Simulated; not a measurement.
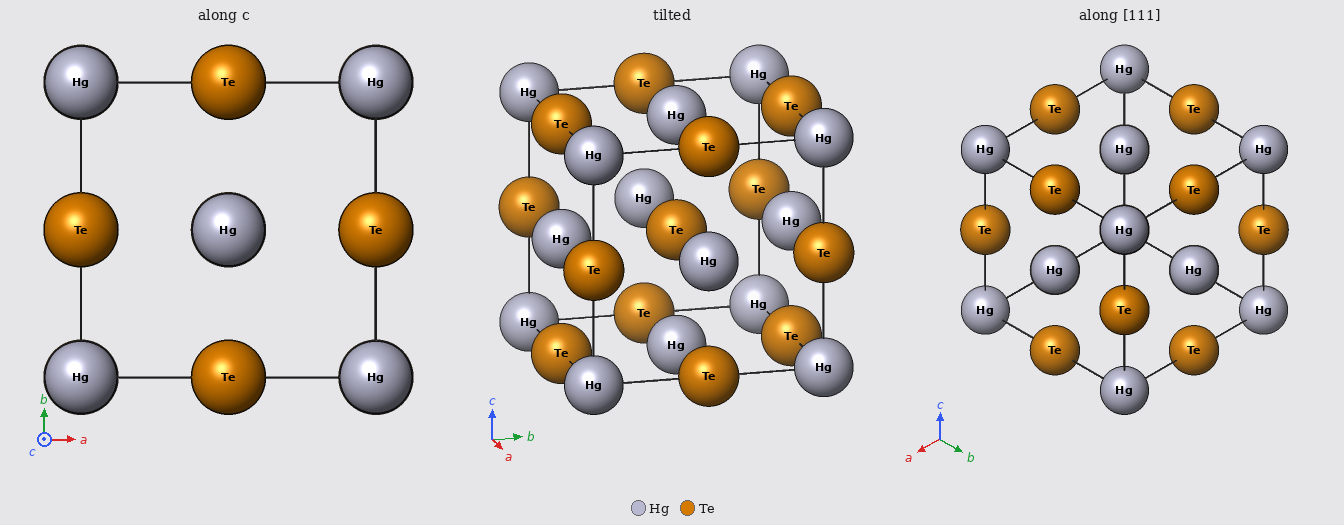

The figure gives a spheres-only picture of the atoms, viewed along the c axis, slightly off an axis and along [111]. The conventional unit cell is outlined; an atom on or near a face, edge or corner is repeated at each equivalent position.

Cell parameters: a = 5.97 Å, b = 5.97 Å, c = 5.97 Å, α = 90.00°, β = 90.00°, γ = 90.00°.

**Which compound is drawn?**

HgTe. The cell holds 4 Hg, 4 Te, counting shared atoms by their share.

**What are the crystal system and the lattice centring?**

Face-centred cubic.

**What is the Hermann-Mauguin symbol of the space group?**

Fm-3m (No. 225), with Hg on 4a and Te on 4b.

**Which prototype does it follow?**

Rock salt (NaCl type).

The initial geometry was a structure based on an entry of the Crystallography Open Database. The cell was then strained or its atoms displaced on purpose. The program was used for an electronic-structure calculation on it.

Time and hardware: the r2SCAN single point behind this (2 atoms in its input) took 27 s (wall time) on one thread of Intel Xeon at 2.5 GHz (Skylake/Cascade Lake), with a peak memory of 0.55 GiB. The host was shared with other jobs. The program was a development build.
